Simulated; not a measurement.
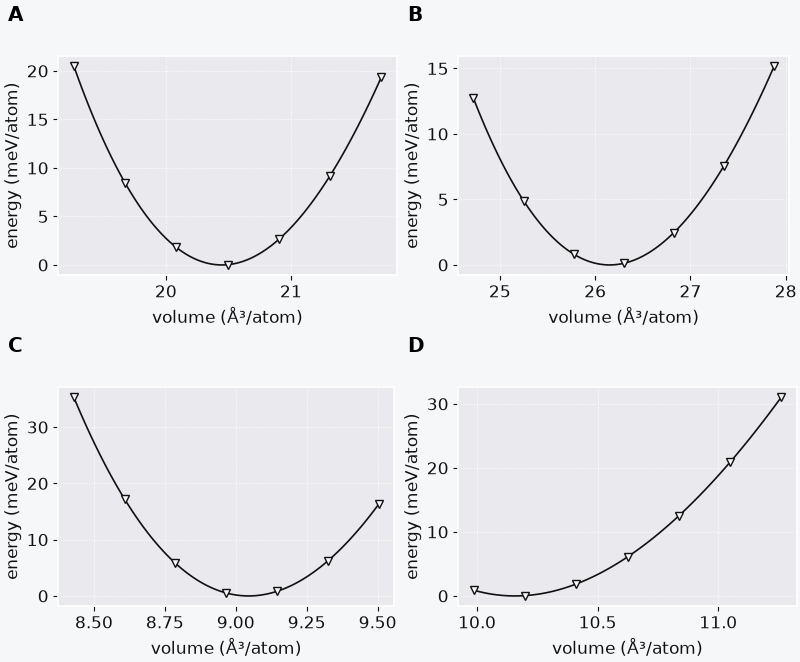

Each panel shows the energy against volume for one of these solids: AlP, P6_3mc (No. 186); BN, P6_3/mmc (No. 194); LuH₂, Fm-3m (No. 225); MgSe, P6_3mc (No. 186).

Computed with an electronic-structure code: all-electron LAPW DFT, no spin polarisation; energies at scaled volumes of the given cell, shape and fractions fixed, counted from the fit's minimum, third-order Birch-Murnaghan fit. Level: PBEsol.

### Match the panels to the solids.

A is AlP (energy from 0.02 meV/atom to 20.50 meV/atom, V0 20.45 Å³/atom, B0 86.5 GPa); B is MgSe (energy from 0.12 meV/atom to 15.17 meV/atom, V0 26.15 Å³/atom, B0 47.5 GPa); C is BN (energy from 0.51 meV/atom to 35.30 meV/atom, V0 9.045 Å³/atom, B0 242 GPa); D is LuH₂ (energy from 0.05 meV/atom to 31.05 meV/atom, V0 10.16 Å³/atom, B0 97.9 GPa).

For AlP, limits of the calculation: the atomic fractions, and in a volume scan the shape, are frozen while scaling, which makes layered, chain and framework solids too stiff.

For BN, limits of the calculation: the atomic fractions, and in a volume scan the shape, are frozen while scaling, which makes layered, chain and framework solids too stiff.

For MgSe, limits of the calculation: the atomic fractions, and in a volume scan the shape, are frozen while scaling, which makes layered, chain and framework solids too stiff.

Time and hardware: 4 timed runs behind this (PBEsol equation of state; inputs of 3 to 4 atoms) took 24 s to 6.5 min of wall time each, on 2 threads of various Arm Neoverse and Intel Xeon processors. The hosts were shared, so the times are rough. The program was a development build.
